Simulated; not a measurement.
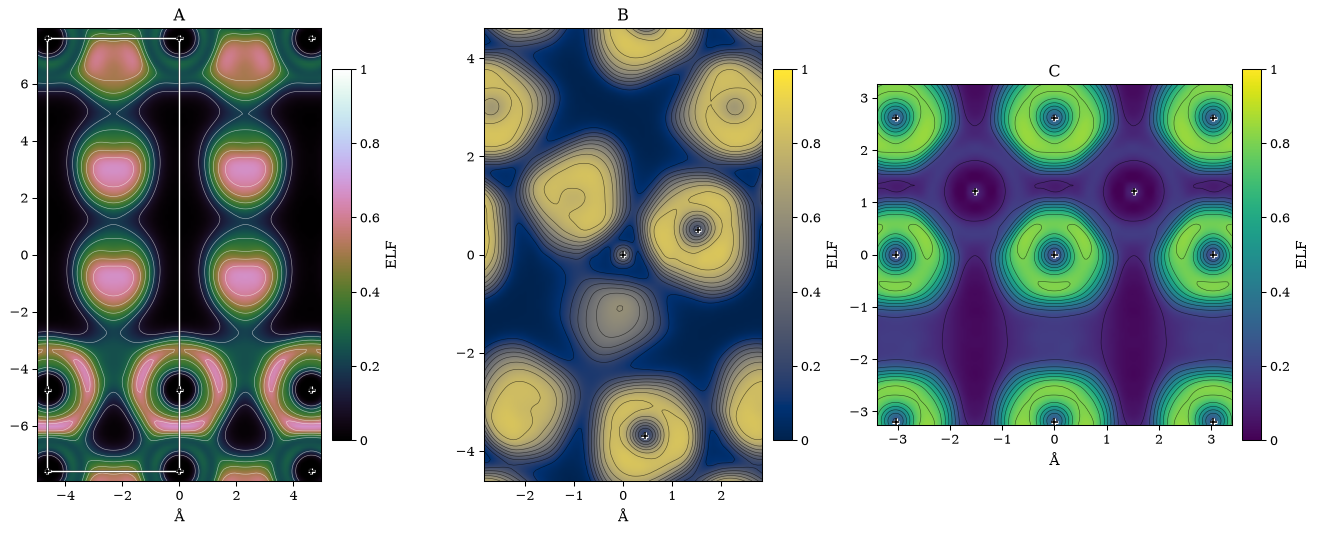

The ELF of 3 systems, each on a plane through atoms (crosses mark nuclei in the plane).

Theory: DFT, PBE, plane waves, PAW.

System 1: Ga2O3, the (100) plane of the conventional cell. Space group C2/m; started from the measured structure prototype, which need not be the ambient phase; computed pressure about 8 GPa in this cell.

```cif
data_structure
_symmetry_space_group_name_H-M 'P 1'
_symmetry_Int_Tables_number 1
_cell_length_a 12.2546
_cell_length_b 3.0391
_cell_length_c 5.8084
_cell_angle_alpha 90.000
_cell_angle_beta 103.807
_cell_angle_gamma 90.000
_cell_volume 210.07
loop_
_atom_site_label
_atom_site_type_symbol
_atom_site_fract_x
_atom_site_fract_y
_atom_site_fract_z
_atom_site_occupancy
Ga1 Ga 0.09051 0.00000 0.79477 1
Ga2 Ga 0.59051 0.50000 0.79477 1
Ga3 Ga 0.40949 0.50000 0.20523 1
Ga4 Ga 0.90949 0.00000 0.20523 1
Ga5 Ga 0.15874 0.50000 0.31444 1
Ga6 Ga 0.65874 0.00000 0.31444 1
Ga7 Ga 0.34126 0.00000 0.68556 1
Ga8 Ga 0.84126 0.50000 0.68556 1
O1 O 0.16421 0.00000 0.10913 1
O2 O 0.66421 0.50000 0.10913 1
O3 O 0.33579 0.50000 0.89087 1
O4 O 0.83579 0.00000 0.89087 1
O5 O 0.17335 0.00000 0.56354 1
O6 O 0.67335 0.50000 0.56354 1
O7 O 0.32665 0.50000 0.43646 1
O8 O 0.82665 0.00000 0.43646 1
O9 O 0.49630 0.00000 0.25625 1
O10 O 0.99630 0.50000 0.25625 1
O11 O 0.00370 0.50000 0.74375 1
O12 O 0.50370 0.00000 0.74375 1
```

System 2: InSb, the (100) plane of the conventional cell. Space group P6₃mc; started from the 4H polytype prototype, which need not be the ambient phase.

```yaml
crystal:
  lattice:
    - [4.63076, 0.00000, 0.00000]
    - [-2.31538, 4.01035, 0.00000]
    - [0.00000, 0.00000, 15.17876]
  atoms:
    - { symbol: In, position: [0.00000, 0.00000, 0.00034] }
    - { symbol: In, position: [0.33333, 0.66667, 0.24993] }
    - { symbol: In, position: [0.00000, 0.00000, 0.50034] }
    - { symbol: In, position: [0.66667, 0.33333, 0.74993] }
    - { symbol: Sb, position: [0.00000, 0.00000, 0.18708] }
    - { symbol: Sb, position: [0.33333, 0.66667, 0.43766] }
    - { symbol: Sb, position: [0.00000, 0.00000, 0.68708] }
    - { symbol: Sb, position: [0.66667, 0.33333, 0.93766] }
```

System 3: SiO2, the (101̄) plane of the conventional cell. Space group P4₃2₁2; started from the measured structure prototype, which need not be the ambient phase; computed pressure about 5 GPa in this cell.

```cif
data_structure
_symmetry_space_group_name_H-M 'P 1'
_symmetry_Int_Tables_number 1
_cell_length_a 4.9792
_cell_length_b 4.9792
_cell_length_c 6.9150
_cell_angle_alpha 90.000
_cell_angle_beta 90.000
_cell_angle_gamma 90.000
_cell_volume 171.44
loop_
_atom_site_label
_atom_site_type_symbol
_atom_site_fract_x
_atom_site_fract_y
_atom_site_fract_z
_atom_site_occupancy
Si1 Si 0.80246 0.80246 0.50000 1
Si2 Si 0.69754 0.30246 0.25000 1
Si3 Si 0.19754 0.19754 0.00000 1
Si4 Si 0.30246 0.69754 0.75000 1
O1 O 0.26183 0.39074 0.81855 1
O2 O 0.10926 0.76183 0.56855 1
O3 O 0.73817 0.60926 0.31855 1
O4 O 0.89074 0.23817 0.06855 1
O5 O 0.76183 0.10926 0.43145 1
O6 O 0.60926 0.73817 0.68145 1
O7 O 0.23817 0.89074 0.93145 1
O8 O 0.39074 0.26183 0.18145 1
```

### Match each panel to its system.

Panel A is system 2, InSb: the plane holds In and Sb. In–Sb (2.85 Å): the ELF peaks at about 0.65 between the atoms. Panel B is system 3, SiO2: the plane holds Si and O. Si–O (1.61 Å): the ELF peaks at about 0.85 between the atoms (a shared but strongly polarised pair). Panel C is system 1, Ga2O3: the plane holds Ga and O. Ga–O (1.94 Å): the ELF peaks at about 0.85 in the valence shell of O, 0.6 Å from its nucleus, and is about 0.35 at the midpoint.

Cost: 3 timed runs behind this (PBE band structure; inputs of 8 to 12 atoms) took 2.4 to 33 s of wall time each, on 1 to 2 threads of AMD EPYC 7R13 (Zen 3), plus one NVIDIA H100 GPU for one of the runs. Launch command of the longest: `dft run input.yaml --threads 2 --pin off --max-ram 20275MiB --backend cpu --events-out ev --progress --plain --runs-dir out`. The hosts were shared, so the times are rough. The program was a development build.
